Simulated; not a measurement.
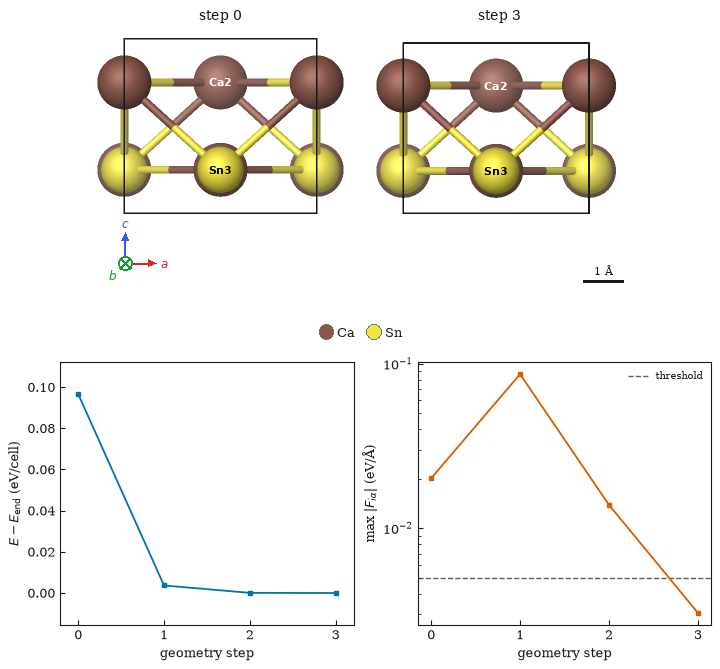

First and last geometry of a relaxation of crystalline CaSn (set up in Cmcm), with the history of the run. Style: ball-and-stick. Shown: the conventional cell (2 times the calculation's cell), along the b axis. Lengths and directions refer to the drawn axes.

These are results of DFT LDA, scalar-relativistic, plane waves, PAW, not measurements. (plane-wave cutoff 420 eV; k-point mesh 10 × 10 × 10; occupations gaussian; smearing width 0.1 eV; no spin polarisation; cell and atoms relaxed; force threshold 0.005 eV/Å; at most 80 steps)

Q: Did the run converge, and what did it change?

A: The run was cut off at its time limit before it had confirmed the relaxation, so the last structure need not be the relaxed one. After 3 geometry steps the energy has fallen by 96.6 meV per cell of the calculation. The largest force component goes from 0.02 to 0.0031 eV/Å. The pressure goes from −3.04 to 0.00 GPa. The largest moves relative to the cell, 0.013 Å, are those of Sn atoms. By element the largest moves are Sn 0.013 Å, Ca 0.011 Å. Cell: a 4.828 → 4.660 Å (−3.5 %), b 11.507 → 11.288 Å (−1.9 %), c 4.383 → 4.278 Å (−2.4 %). Volume −7.6 %. Among the contacts that change: Ca–Sn 3.309 → 3.211 Å, Ca–Sn 3.249 → 3.163 Å, Ca–Sn 3.478 → 3.403 Å, Sn–Sn 2.928 → 2.880 Å. The space group stays Cmcm (No. 63).

Cost: the LDA cell relaxation behind this (4 atoms in its input) was stopped at its time limit after 3.2 min of wall time on one thread (processor not recorded). The program was a development build.
